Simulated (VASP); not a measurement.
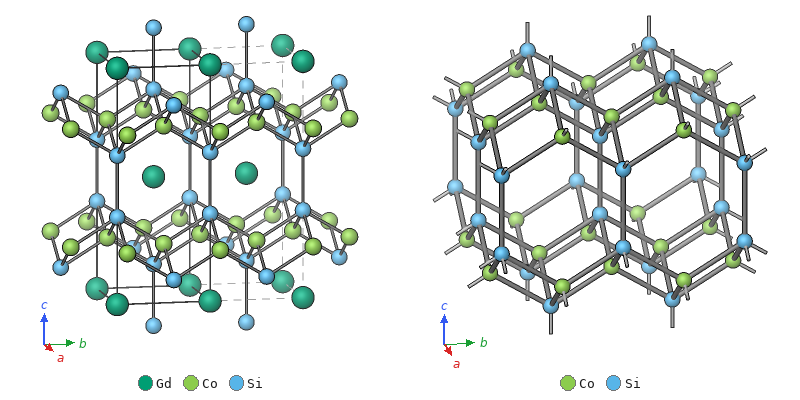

Left: the structure. Right: its underlying net. Nodes are coloured by element. Short stubs are edges that leave the cut-out.

The compound is GdCo2Si2 (space group I4/mmm, No. 139), taken as a cell listed in the Materials Project, as set up for an electronic-structure calculation.

Bonds are taken as Co–Si below 2.5 Å and Si–Si below 2.9 Å; Gd is left out of the net, as the electropositive filling of the structure. Simplification: prune 0- and 1-connected atoms, fold 2-connected ones into links.

The result is a binodal (4,5)-connected, three-periodic net: Co is a 4-connected node; Si is a 5-connected node, in the ratio 1:1. It is the tcs net, known from the Cr-Si framework of the ThCr2Si2 type with its Si-Si bonds. It is a single net, without interpenetration.

| node | links | point symbol | coordination sequence |
| --- | --- | --- | --- |
| Co | 4 | 4⁴·6² | 4 12 26 40 64 98 120 160 |
| Si | 5 | 4⁴·6⁶ | 5 12 24 44 65 90 129 164 |

The PBE single point behind this (5 atoms in its input) took 20 min (wall time) on one MPI rank of Intel Xeon Platinum 8488C (Sapphire Rapids). Command: `mpirun -np 1 vasp_std > vasp.out`. The host was shared with other jobs.
